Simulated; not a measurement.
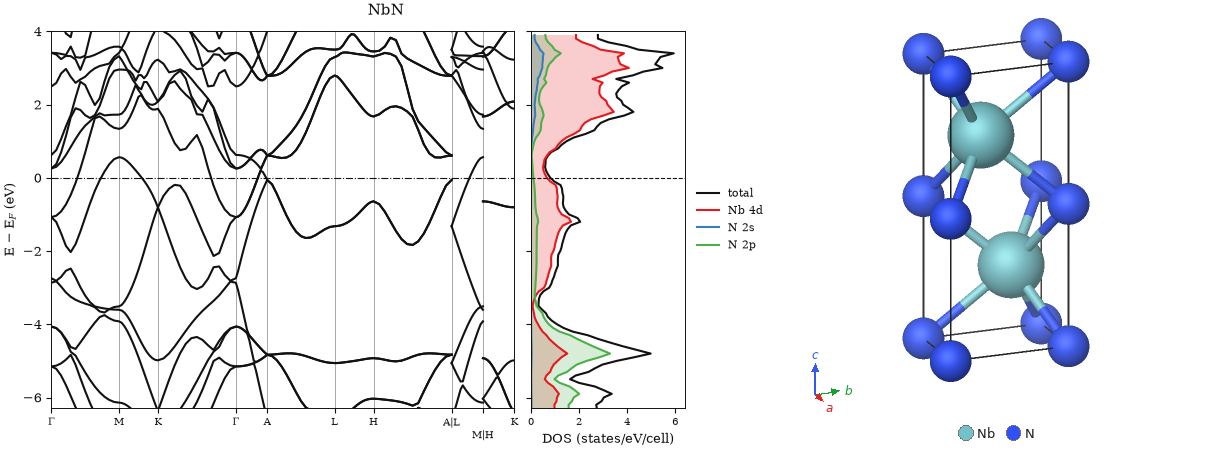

Band structure and density of states of NbN, space group P6_3/mmc, 4 atoms in the cell, beside the structure. Computed with an electronic-structure code: DFT LDA, scalar-relativistic, plane waves, PAW, no spin polarisation, 18×18×8 k mesh, 420 eV cutoff. Energies are counted from the Fermi level. The partial curves are projected on Löwdin-orthogonalised atomic shells.

A metal: 2 bands cross the Fermi level along this path. At M the nearest levels lie 3.51 eV below and 0.56 eV above the Fermi level. The density of states at the Fermi level is about 0.87 per eV and cell (mean within 0.25 eV), or 0.22 per atom. By projected weight, the states within 0.3 eV of the Fermi level are Nb 4d (85 %) and N 2p (10 %).

The cell is at −15 GPa in this functional.

Run time: the LDA single point behind this (4 atoms in its input) needed 52 s of wall time on one thread of Intel Xeon at 2.7 GHz, with a peak memory of 0.6 GiB. The host was shared with other jobs. The program was a development build.
